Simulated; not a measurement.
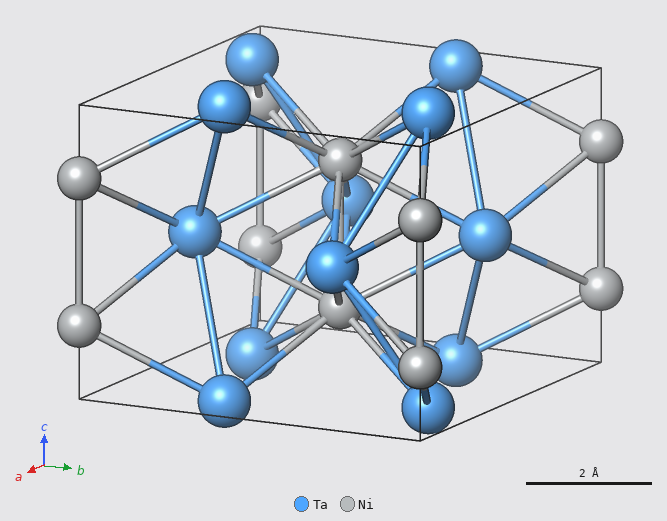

An orthographic ball-and-stick view of the structure, from a general direction. The parallelepiped is the conventional unit cell.

It has the composition Ta$_{2}$Ni. The structure has I4/mcm (No. 140) symmetry and a body-centred tetragonal lattice. Atoms per cell: 12 (8 Ta, 4 Ni). Ta is surrounded by four Ni and three Ta (about 2.6 Å to Ni, 2.8 to 2.9 Å to Ta). Each Ni has eight Ta and two Ni (about 2.6 Å to Ta, 2.4 Å to Ni). Some metal-metal contacts may not be counted. The bonds build a three-dimensional framework.

The initial geometry was a structure as deposited in the Crystallography Open Database. Earlier steps of the study may have refined or changed the cell and positions. It was the input of a calculation with the program.

Run time: the run behind this (6 atoms in its input) took 51 s of wall time on 2 threads (processor not recorded). The program was a development build.
